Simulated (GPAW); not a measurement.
The compound is GaAs (space group P6_3mc, No. 186), taken as a cell listed in the Materials Project, as set up for an electronic-structure calculation.

```
CELL_PARAMETERS angstrom
3.99359 0.00000 0.00000
-1.99680 3.45855 0.00000
0.00000 0.00000 6.58611
ATOMIC_POSITIONS crystal
As 0.66667 0.33333 0.87402
As 0.33333 0.66667 0.37402
Ga 0.66667 0.33333 0.49998
Ga 0.33333 0.66667 0.99998
```

Bonds are taken as As–Ga below 2.8 Å. Atoms with one bond or none are removed and atoms with two bonds are replaced by edges, until no such atom is left.

Derive the underlying net.

The result is a uninodal 4-connected, three-periodic net: As and Ga are 4-connected nodes. It is the lon net, known from lonsdaleite, wurtzite and tridymite. It is a single net, without interpenetration.

```
     node  links  point symbol  coordination sequence
As and Ga      4            6⁶          4 12 25 44 67
```

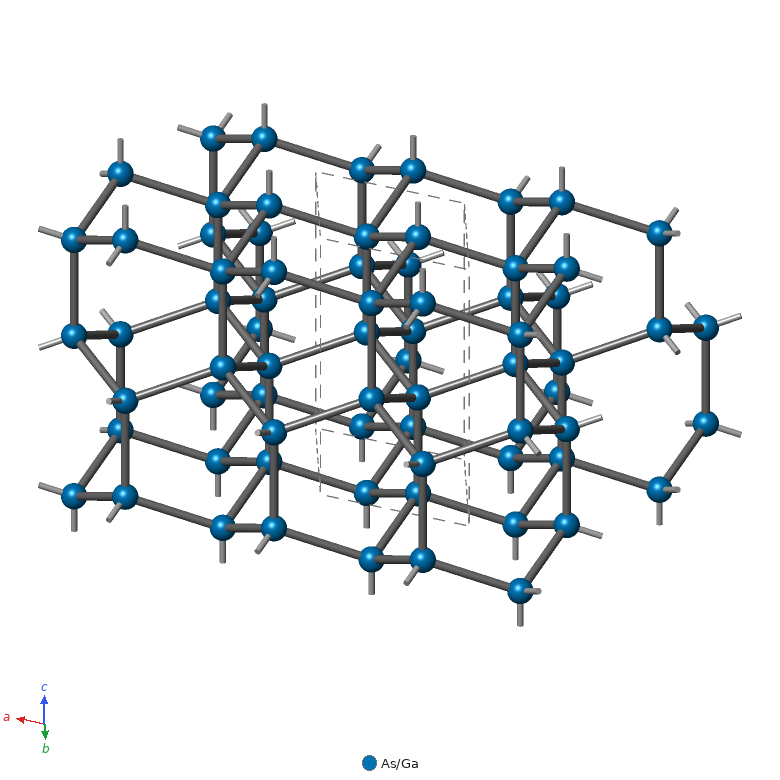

Nodes are coloured by topological kind. Short stubs are edges that leave the cut-out.

Run time: the PBE single point behind this (4 atoms in its input) took 37 s of wall time on one thread of Arm Neoverse V1. The host was shared with other jobs.
